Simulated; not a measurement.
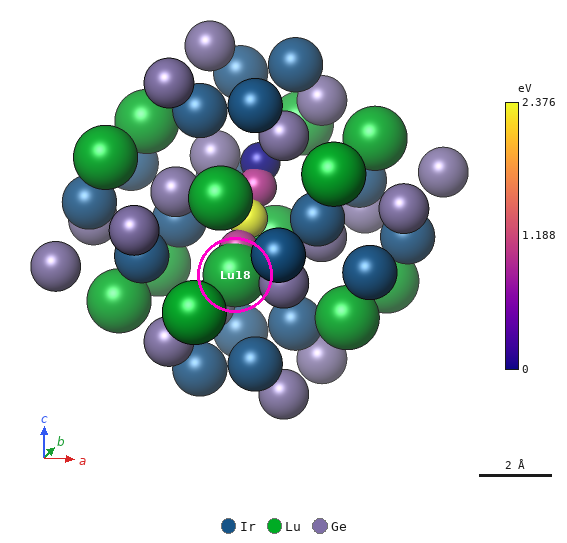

A search for the minimum-energy path of a defect cell of composition Lu7Ge8Ir8 with a Lu vacancy (23 atoms in the cell) by the nudged elastic band. Images are numbered from 0 (start) to 4 (end). The start is drawn whole; smaller spheres mark the moving atoms (Lu) in the later images, joined by lines and coloured by the energy of the image relative to the start. The picture is a spheres-only view of the atoms within 5.9 Å of the middle of the path, seen slightly off an axis. The moving atom is ringed, with any periodic copies.

Computed with DFT, PAW plane waves, PBEsol. Run with plane-wave cutoff 420 eV; k-point mesh 2 × 2 × 2; Fermi-Dirac smearing 0.1 eV; 3 movable images; climbing image; force threshold 0.05 eV/Å; iteration limit 40.

Describe the path and its energy.

Answer. It is a vacancy jump: a nearby atom moves into the empty site and leaves its own site empty. A Lu atom travels furthest, 3.42 Å from end to end, along [0 2 3], on a straight line. At the highest image its nearest neighbour (Ge) is 2.59 Å away, against 2.85 Å at the start, and the surrounding atoms stand up to 0.42 Å off the mean of their end positions. The barrier is about 2.38 eV in both directions, with image 2 at the top; the ends have the same energy. The band is converged.

Limits of the set-up: the k-point mesh is coarse for a cell with partly filled bands; the periodic images lie only 6.6 Å apart, so the values are limited by the cell's size.

The run took 15 min on 4 threads of Arm Neoverse V1, with other jobs on the host, peak memory 3.7 GiB.
